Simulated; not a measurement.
Input

```
crystal:
  lattice:
    - [-5.0380822009, 0.0, -6.09628e-05]
    - [0.0, -3.1249488261, 0.0]
    - [-0.0065814847, 0.0, 10.8207859611]
  atoms:
    - { symbol: Al, position: [0.4997783381, 0.5, 0.0836275373] }
    - { symbol: Al, position: [0.4997783381, 0.5, 0.5836275373] }
    - { symbol: Al, position: [0.9993316293, 0.5, 0.4174509685] }
    - { symbol: Al, position: [0.9993316293, 0.5, 0.9174509685] }
    - { symbol: Al, position: [0.9989956742, 1.0, 0.165822232] }
    - { symbol: Al, position: [0.9989956742, 1.0, 0.665822232] }
    - { symbol: Ga, position: [0.5005053126, 1.0, 0.3331022322] }
    - { symbol: Ga, position: [0.5005053126, 1.0, 0.8331022322] }
    - { symbol: "N", position: [0.8892930213, 1.0, 0.3331585062] }
    - { symbol: "N", position: [0.8892930213, 1.0, 0.8331585062] }
    - { symbol: "N", position: [0.8773244104, 0.5, 0.0835661458] }
    - { symbol: "N", position: [0.8773244104, 0.5, 0.5835661458] }
    - { symbol: "N", position: [0.3745864007, 0.5, 0.4203405032] }
    - { symbol: "N", position: [0.3745864007, 0.5, 0.9203405032] }
    - { symbol: "N", position: [0.3765862133, 1.0, 0.1629323748] }
    - { symbol: "N", position: [0.3765862133, 1.0, 0.6629323748] }
basis:
  ecutwfc: 500
kpoints:
  mp_grid: { grid: [5, 7, 2] }
hamiltonian:
  xc: r2scan
scf:
  occupations: { method: gaussian, width: 0.05 }
output:
  forces: true
  stress: true
  eigenvalues: true
  write_density: true
  write_potential: true
  elf: true
  volumetric_format: npy
```

Command:

```sh
dft run input.yaml --threads 2 --pin off --max-ram 5120MiB --backend cpu --events-out ev --progress --plain --runs-dir out
```

Space group Pm; a cell that goes back to a database of computed crystals (as listed there, or changed since), not necessarily the ambient phase.

All numbers below come from DFT r2SCAN, scalar-relativistic, plane waves, PAW.

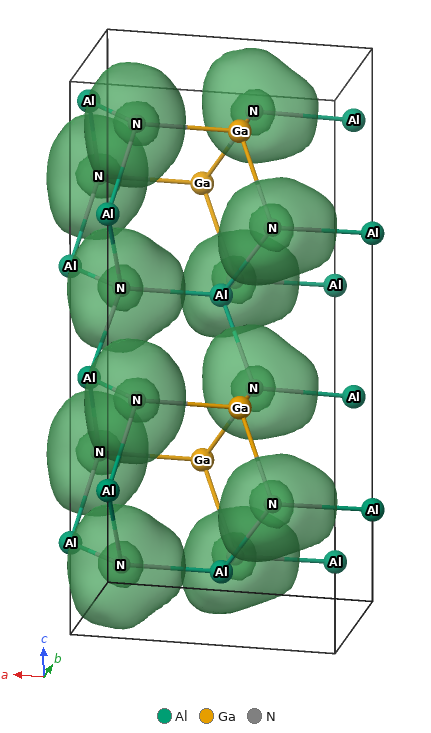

Al3GaN4. Isosurface of the electron localisation function at 0.65 (green), seen at an oblique angle. Core shells and regions of very low density are left out. Sticks mark near contacts.

In a PAW calculation such maps are meaningful between the atoms, not at the nuclei.

**Describe the localisation domains.**

The surface consists of eight regions on N in which the atom's valence shell and bonds are merged, counted in one cell of 16 atoms. Any copies at cell faces, edges or corners count once. Profiles from the grid: Al–N (1.88 Å): the ELF peaks at about 0.90 between the atoms: a polar covalent bond. Ga–N (1.93 Å): the ELF peaks at about 0.85 in the valence shell of N, 0.7 Å from its nucleus, and is about 0.45 at the midpoint.

**Metal or insulator at this level of theory?**

It is gapped, with a Kohn–Sham gap of 4.1 eV on the k-point mesh (the band edges may lie off the mesh, which would make the gap smaller).

Timing: the r2SCAN single point behind this (16 atoms in its input) took 34 s (wall time) on 2 threads of Arm Neoverse V1, with a peak memory of 0.77 GiB. The host was shared, so the time is rough. The program was a development build.
